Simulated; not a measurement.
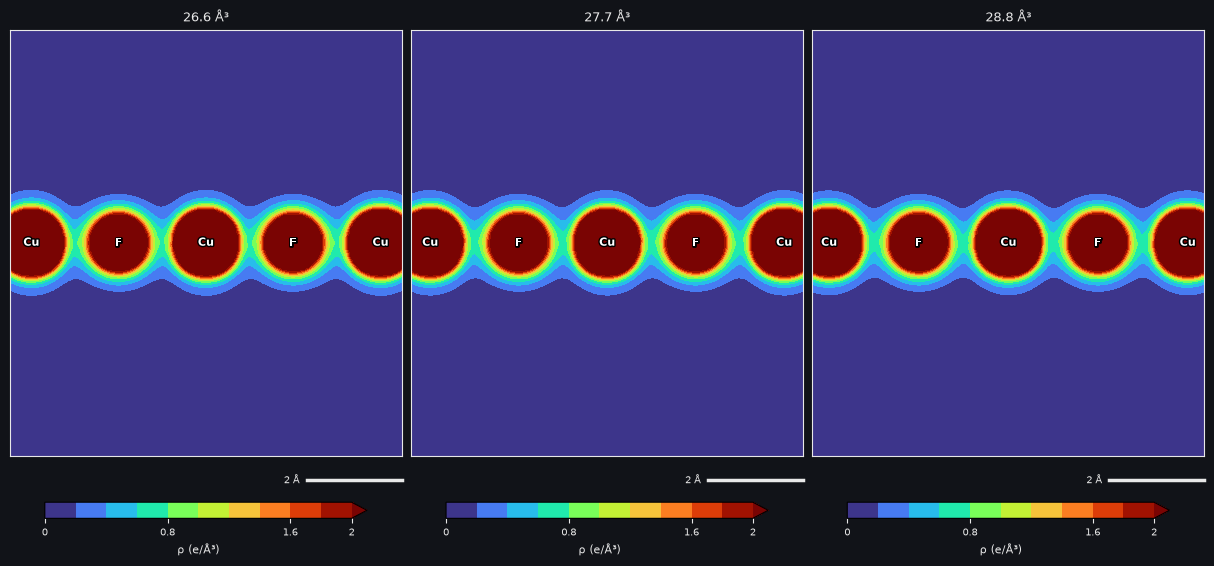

CuF₂. The valence electron density of cells scaled evenly to different volumes (given per atom above each panel), on the (110) plane of each (indices in the axes of the cell below), at one length scale and on one colour scale.

A structure from a database of computed crystals, not necessarily the ambient phase.

The calculation used Kohn-Sham DFT of a periodic cell, LDA, built-in PAW.

The largest cell:

```cif
data_structure
_symmetry_space_group_name_H-M 'P 1'
_symmetry_Int_Tables_number 1
_cell_length_a 5.3484
_cell_length_b 6.6105
_cell_length_c 3.7819
_cell_angle_alpha 106.622
_cell_angle_beta 45.000
_cell_angle_gamma 113.862
_cell_volume 86.47
loop_
_atom_site_label
_atom_site_type_symbol
_atom_site_fract_x
_atom_site_fract_y
_atom_site_fract_z
_atom_site_occupancy
Cu1 Cu 0.00000 0.00000 0.00000 1
F1 F 0.50000 0.00000 0.50000 1
F2 F 0.00000 0.00000 0.50000 1
```

| volume (Å³/atom) | Cu–F contact in the plane (Å) | ρ at its midpoint (e/Å³) | pressure (GPa) | 
| --- | --- | --- | --- |
| 26.61 | 1.841 | 0.764 | −1.7 | 
| 27.16 | 1.854 | ? | ? | 
| 27.71 | 1.866 | 0.715 | −3.4 | 
| 28.82 | 1.891 | 0.671 | −4.7 | 

What values belong in the row with question marks?

Over the known rows ln ρ falls by 2.60 per Å of Cu–F distance (a least-squares line), which gives 0.738 e/Å³ at 1.854 Å; the calculation gives 0.739 e/Å³. For the pressure, a straight line in volume between the neighbouring rows gives −2.5 GPa; the calculation gives −2.6.

Wall time of the runs with 3 atoms in the input: LDA single point (3 runs), 11 to 13 s each; LDA band structure, 20 s. They ran on 2 threads of Intel Xeon at 2.5 GHz (Skylake/Cascade Lake). Launch command: `dft run input.yaml --threads 2 --pin off --max-ram 5632MiB --backend cpu --events-out ev --progress --plain --runs-dir out`. The times give a sense of scale, and aren't a controlled comparison. The hosts were shared, so the times are rough. The program was a development build.
